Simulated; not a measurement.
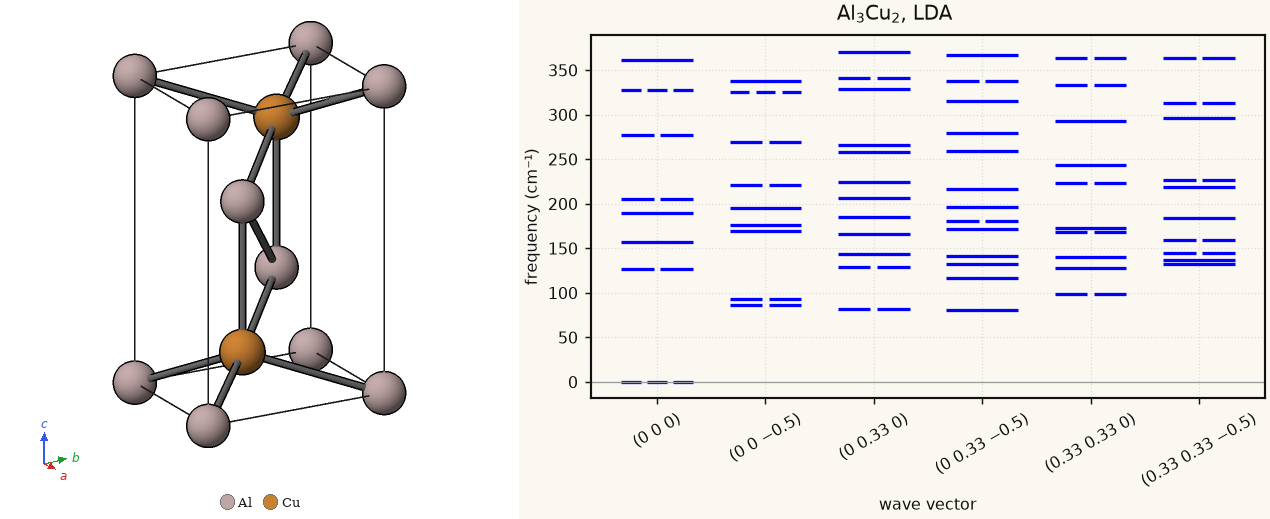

**Figure.** Phonon frequencies at several wave vectors (in fractions of the reciprocal vectors of the given cell) for Al₃Cu₂, space group P-3m1 (No. 164). Imaginary frequencies are drawn as negative. The cell is drawn beside the plot.

No frequency is imaginary, so the structure is stable to these displacements at the wave vectors computed. The highest mode among the wave vectors computed lies at 370.5 cm⁻¹, at (0 0.33 0).

Computed with an electronic-structure code: harmonic phonon frequencies at the irreducible points of a q mesh with atoms at rest in the given cell, q in fractions of the reciprocal cell vectors, no long-range term at q = 0, imaginary frequencies are negative, the first points where there are many; plane waves with PAW datasets. Level: LDA, no spin polarisation.

- wave cutoff: 420 eV
- k mesh: 12×12×8
- occupations: Fermi–Dirac
- smearing width: 0.15 eV
- pressure: 0 GPa
- phonon method: linear response
- q mesh: 3×3×2

Structure:
```
CELL_PARAMETERS angstrom
4.05811 0.00000 0.00000
-2.02906 3.51443 0.00000
0.00000 0.00000 4.93516
ATOMIC_POSITIONS crystal
Al 0.00000 0.00000 0.00000
Al 0.33333 0.66667 0.35108
Al 0.66667 0.33333 0.64892
Cu 0.33333 0.66667 0.84202
Cu 0.66667 0.33333 0.15798
```

Keep in mind: metal sensitive to the k mesh.

Input file:
```
crystal:
  lattice:
    - [4.0581149442, 0.0, 0.0]
    - [-2.0290574721, 3.5144306332, 0.0]
    - [0.0, 0.0, 4.9351643192]
  atoms:
    - { symbol: Al, position: [0.0, 0.0, 0.0] }
    - { symbol: Al, position: [0.3333333333, 0.6666666667, 0.3510826192] }
    - { symbol: Al, position: [0.6666666667, 0.3333333333, 0.6489173808] }
    - { symbol: Cu, position: [0.3333333333, 0.6666666667, 0.84201963] }
    - { symbol: Cu, position: [0.6666666667, 0.3333333333, 0.15798037] }
basis:
  ecutwfc: 420
kpoints:
  mp_grid: { grid: [12, 12, 8] }
hamiltonian:
  xc: lda
scf:
  occupations: { method: fermi_dirac, width: 0.15 }
output:
  eigenvalues: true
phonons:
  method: dfpt
  eigenvectors: true
  qmesh: [3, 3, 2]
  temperatures: { t_max: 1000, t_step: 100 }
  qpath:
    path:
      - [[0.0, 0.0, 0.0], [0.5, 0.0, 0.0], [0.33333333, 0.33333333, 0.0], [0.0, 0.0, 0.0], [0.0, 0.0, 0.5], [0.5, 0.0, 0.5], [0.33333333, 0.33333333, 0.5], [0.0, 0.0, 0.5]]
      - [[0.5, 0.0, 0.5], [0.5, 0.0, 0.0]]
      - [[0.33333333, 0.33333333, 0.5], [0.33333333, 0.33333333, 0.0]]
    npoints: 8
```

Run as:
```bash
dft run input.yaml --threads 4 --pin off --max-ram 12288MiB --backend cpu --events-out ev --progress --plain --runs-dir out
```

Cost: the LDA phonon run behind this took 19 min of wall time on 4 threads of Intel Xeon at 2.7 GHz, with a peak memory of 3.2 GiB. The host was shared, and the program was a development build.
